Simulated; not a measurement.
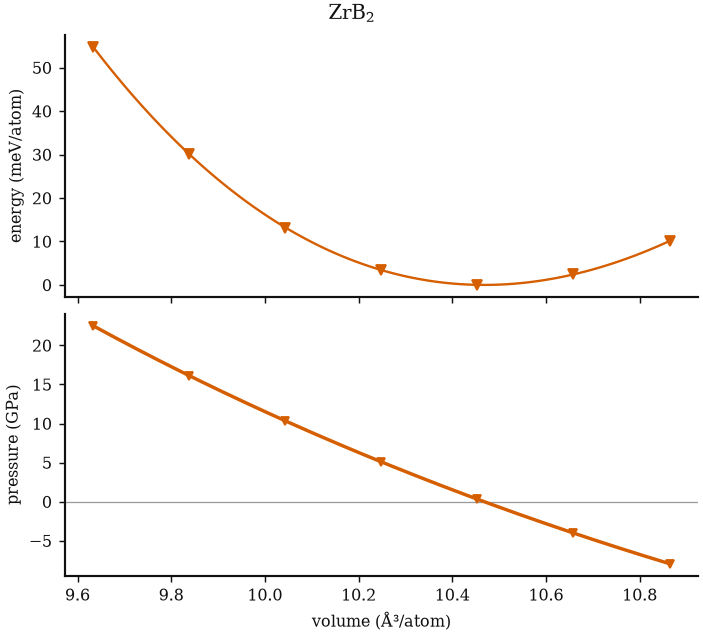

The plot gives the computed energy and pressure against volume for ZrB₂, space group P6/mmm (No. 191).

Cell as given: a = 3.170 Å, b = 3.170 Å, c = 3.533 Å, α = 90.00°, β = 90.00°, γ = 120.00°; 3 atoms.

Calculation: plane-wave DFT, no spin polarisation; energies at scaled volumes of the given cell, shape and fractions fixed, counted from the fit's minimum, third-order Birch-Murnaghan fit. Level: rPW86-PBE.

k mesh 10×10×8; occupations Fermi–Dirac; smearing width 0.05 eV; potentials built-in PAW; wave cutoff 420 eV; density cutoff 1680 eV.

Q: What equilibrium volume and bulk modulus follow from the curve?

A: A third-order Birch–Murnaghan fit gives V0 = 10.47 Å³/atom, B0 = 230 GPa and B′ = 3.9.

Q: Read off the course of the pressure.

A: It falls from 22.50 GPa at volume 9.63 Å³/atom to −7.93 GPa at 10.86 Å³/atom, and changes sign near 10.47 Å³/atom.

Note: the functional was run on potentials made for another functional; the atomic fractions, and in a volume scan the shape, are frozen while scaling, which makes layered, chain and framework solids too stiff.

Run time: the rPW86-PBE equation of state behind this (3 atoms in its input) took 8 s of wall time on 2 threads of Arm Neoverse V1. The host was shared, and the program was a development build.
